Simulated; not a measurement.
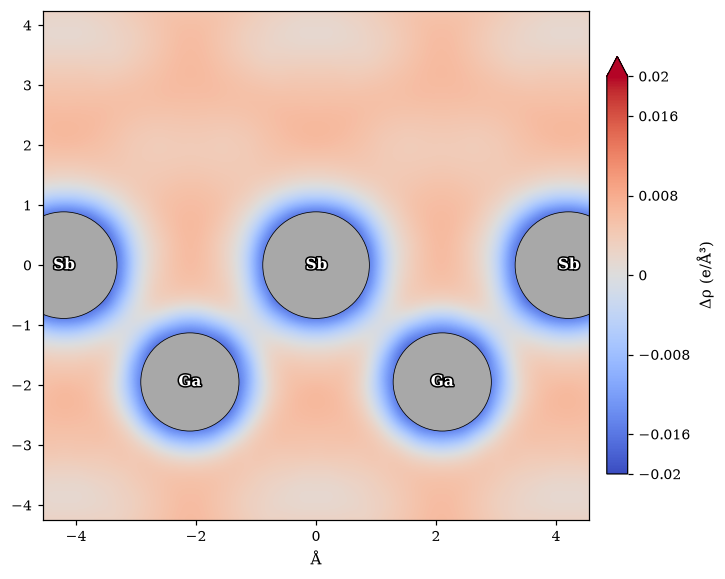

GaSb. Difference of the valence pseudo-densities of two functionals at the same geometry, on the (110) plane of the calculation cell: one of B3LYP and HSE06 less the other.

Space group I-4m2; a cell that goes back to a database of computed crystals (as listed there, or changed since), not necessarily the ambient phase.

Both computed with an electronic-structure code (plane waves, PAW), on the same k-point mesh. Grey discs cover the atomic cores.

```
Sb Ga
1.0
    -2.75343    2.75343    1.59071
     2.75343   -2.75343    1.59071
     2.75343    2.75343   -1.59071
Sb Ga
1 1
Direct
  0.00000 0.00000 0.00000
  0.75000 0.25000 0.50000
```

Q: Which was subtracted from which, and what does the map show?

A: It is HSE06 less B3LYP. Against B3LYP, HSE06 gives less density around Sb (−0.010 e/Å³ on average at 1.0 Å from the nucleus), less density around Ga (−0.010 e/Å³ on average at 1.0 Å from the nucleus) and more density in the space between the atoms (+0.004 e/Å³ on average).

Wall times with 2 atoms in the input: B3LYP single point, 25 s; HSE06 band structure, 46 s. They ran on one NVIDIA H100 GPU, with 2 threads of AMD EPYC 7R13 (Zen 3). This isn't a like-for-like benchmark. The hosts were shared, and the program was a development build.
